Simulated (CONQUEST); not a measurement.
**Tl₂S: band-structure run**

Tl₂S (P1, 6 atoms in the cell), computed with Kohn-Sham DFT of a periodic cell, B86bPBE, PseudoDojo NC PBE, no spin polarisation (CONQUEST 1.3).

The structure derives from an entry of the Crystallography Open Database. It belongs to a series of runs on one base structure; here: atoms moved at random by about 0.15 A.

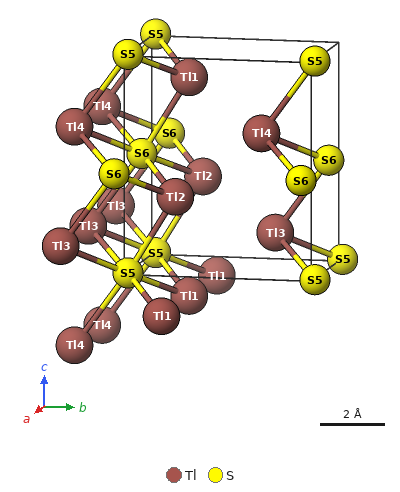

The structure as given in the input (ball-and-stick view of the cell of the calculation, seen slightly off an axis; bonded neighbours outside the cell are drawn too; atoms are numbered from 1 in the order of the input).

**Input file**
```
IO.Title Tl2S
IO.Coordinates coords.dat
IO.FractionalAtomicCoords T
IO.Iprint 2
IO.Iprint_init 1
General.NumberOfSpecies 2
General.PseudopotentialType hamann
General.FunctionalType -105130
General.DifferentFunctional T
AtomMove.TypeOfRun static
AtomMove.FullStress T
Grid.GridCutoff 80
DM.SolutionMethod diagon
Diag.MPMesh F
Diag.kT 0.00183747
minE.SCTolerance 1e-6
Diag.SmearingType 1
Diag.MPOrder 2
SC.MaxIters 100
minE.SelfConsistent F
General.LoadRho T
Diag.KspaceLines T
Diag.NumKptLines 12
Diag.NumKpts 10
IO.writeDOS T
%block ChemicalSpeciesLabel
1 204.380 Tl
2 32.070 S
%endblock
%block Diag.KpointLines
0.000000 0.000000 0.000000
0.500000 0.000000 0.000000
0.500000 0.000000 0.000000
0.500000 0.500000 0.000000
0.500000 0.500000 0.000000
0.000000 0.500000 0.000000
0.000000 0.500000 0.000000
0.000000 0.000000 0.000000
0.000000 0.000000 0.000000
0.000000 0.000000 0.500000
0.000000 0.000000 0.500000
0.500000 0.000000 0.500000
0.500000 0.000000 0.500000
0.500000 0.500000 0.500000
0.500000 0.500000 0.500000
0.000000 0.500000 0.500000
0.000000 0.500000 0.500000
0.000000 0.000000 0.500000
0.000000 0.500000 0.000000
0.000000 0.500000 0.500000
0.500000 0.000000 0.500000
0.500000 0.000000 0.000000
0.500000 0.500000 0.000000
0.500000 0.500000 0.500000
%endblock
```

Hardware: 1 thread of Intel Xeon (Granite Rapids), 16 GiB of memory available, shared host.

Launch command:
```bash
Conquest (self-consistent run, then this one in the same folder)
```

**The program's output**
```
Simulation cell dimensions:     7.6534 a0 x    11.4580 a0 x    13.2561 a0

      Atomic coordinates (a0)
         Atom         X         Y         Z  Species
            1    3.7617    3.1215   11.4472        1
            2    7.5884    3.1215    4.8191        1
            3    3.6332    8.3702    2.2003        1
            4    7.4599    8.3702    8.8283        1
            5    0.0327    0.2401    0.1136        2
            6    3.8594    0.2401    6.7416        2
    Using
        This calculation includes non-local pseudopotentials,
         with a maximum core radius of      8.39869461

    Job title: Tl2S
    Job to be run: static calculation

    Ground state search:
      Support functions represented with PAO basis
      1:1 PAO to SF mapping
      Non-spin-polarised electrons
      Solving for the K matrix using diagonalisation
      Using order  2 Methfessel-Paxton smearing

    Integration grid size:     32 x   48 x   60

    Integration grid spacing:  0.239 a0 x 0.239 a0 x 0.221 a0

    Number of species:  2
    --------------------------------------------------------
    |   #  mass (au)  Charge (e)  SF Rad (a0)  NSF  Label  |
    --------------------------------------------------------
    |   1    204.380      13.000        8.849   18  Tl     |
    |   2     32.070       6.000        6.458   13  S      |
    --------------------------------------------------------

    LibXC version:  6. 2. 2
    Using the GGA functional Becke 86 with modified gradient correction
    Using the GGA functional Perdew, Burke & Ernzerhof

           radial cut-off to be used is taken to be max PAO cut-off radius for this species:    8.398695

           greatest ang. mom. for making density from PAOs:  2

           radial cut-off to be used is taken to be max PAO cut-off radius for this species:    6.083497

           greatest ang. mom. for making density from PAOs:  2
    Minimum blocs/proc is     1440. Maximum blocs/proc is     1440
    set_atom_dens: In set_atomic_density, electrons :      64.000000000000
 matrix_size & matrix_size_padH =           98          98

    Screened ion int: energy:    -199.622916848130 Ha

          Harris-Foulkes Energy            :      -265.559312410532357 Ha
          GroundState Energy (kT --> 0)    :      -265.559312119534809 Ha
          Free Energy (E-TS)               :      -265.559312022535664 Ha
          DFT Total Energy                 :      -265.629732521773974 Ha
          Total number of electrons        :        64.000076944906297
      | Number of electrons      =        64.000077
      |* band energy as 2Tr[K.H] =       -31.096309125534304 Ha
      |  screened ion-ion energy =      -199.622916848129591 Ha
      |  Ha correction           =         0.886365544648906 Ha
      |  XC correction           =       -35.726451981517400 Ha
      | GS Energy with kT -> 0   =      -265.559312119534809 Ha
      | Free Energy as E-TS      =      -265.559312022535664 Ha
      |* Harris-Foulkes energy   =      -265.559312410532357 Ha
      |* DFT total energy        =      -265.629732521773974 Ha
      |  estimated accuracy      =         0.070420111241617 Ha
    get_E_and_F: Change in energy during last step of electronic optimisation:  0.00000E+00

    BIBLIOGRAPHY: Please consider citing the following references in the conquest.bib file

    CONQUEST:         Bowler2002pt, Miyazaki2004, Nakata2020
    Basis:            Bowler2019
    DM:               Bowler:2006xr
    Pseudopotentials: Hamann2013, Bowler2019
    XC references from LibXC:
      A. D. Becke.,  J. Chem. Phys. 84, 4524 (1986)
      J. P. Perdew, K. Burke, and M. Ernzerhof.,  Phys. Rev. Lett. 77, 3865 (1996)

    Warnings written to file Conquest_warnings; please check
```

**File coords.dat**
```
    7.6533908047     0.0000000000     0.0000000000
    0.0000000000    11.4580394017     0.0000000000
    0.0000000000     0.0000000000    13.2560617246
6
  0.4915090000   0.2724270000   0.8635410000 1 T T T
  0.9915090000   0.2724270000   0.3635410000 1 T T T
  0.4747175000   0.7305070000   0.1659845000 1 T T T
  0.9747175000   0.7305070000   0.6659845000 1 T T T
  0.0042770000   0.0209580000   0.0085700000 2 T T T
  0.5042770000   0.0209580000   0.5085700000 2 T T T
```

**Summary**

| quantity | value |
| --- | --- |
| outcome | converged |
| space group (tolerance 0.01 Å) | P1 (1) |
| electrons treated | 64 |
| Fermi energy of the self-consistent step | −4.220 eV |
| gap on the band path | 0.00 eV |
| wall time | 9.5 s |
| peak memory | 0.45 GiB |

**Remarks**

Further notes kept with the run: read_and_write: Functional in input file differs to pseudopotential but proceeding: -105130 101. Points of doubt noted for this run: potential of other functional. Spin–orbit coupling is left out, which matters for Tl.
